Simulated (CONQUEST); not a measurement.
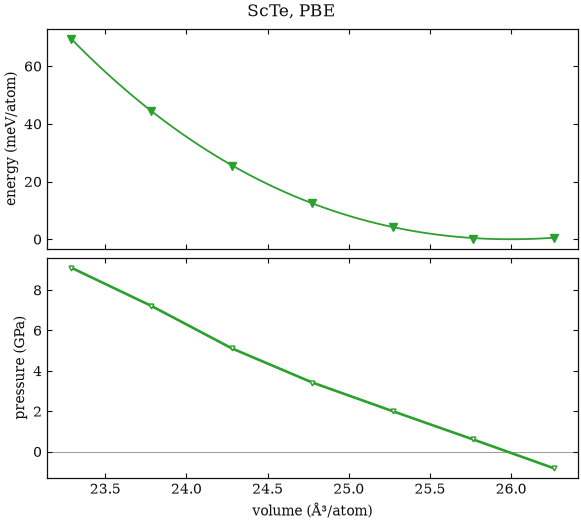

The figure shows the energy and pressure against volume for ScTe, space group P6_3/mmc (No. 194).

Cell as given: a = 4.122 Å, b = 6.735 Å, c = 7.140 Å, α = 90.00°, β = 90.00°, γ = 90.00°; 8 atoms.

Computed with CONQUEST 1.3: DFT in numerical atomic orbitals with pseudopotentials, no spin polarisation; energies at scaled volumes of the given cell, shape and fractions fixed, counted from the fit's minimum, third-order Birch-Murnaghan fit. Level: PBE.

k mesh 7×4×4; occupations Fermi–Dirac; smearing width 0.05 eV; potentials PseudoDojo NC PBE; program settings basis DZP, grid points 48,72,80.

**Give the fitted equation-of-state parameters.**

A third-order Birch–Murnaghan fit gives V0 = 26.00 Å³/atom, B0 = 62.8 GPa and B′ = 5.2.

**How does the pressure vary with volume?**

It falls from 9.11 GPa at volume 23.29 Å³/atom to −0.82 GPa at 26.26 Å³/atom, and changes sign near 25.98 Å³/atom.

Caveats: shape and atomic fractions are frozen while scaling, which makes layered, chain and framework solids too stiff.

Cost: the PBE equation of state behind this took 13 min of wall time on one thread of Intel Xeon Platinum 8581C (Emerald Rapids). The host was shared with other jobs.
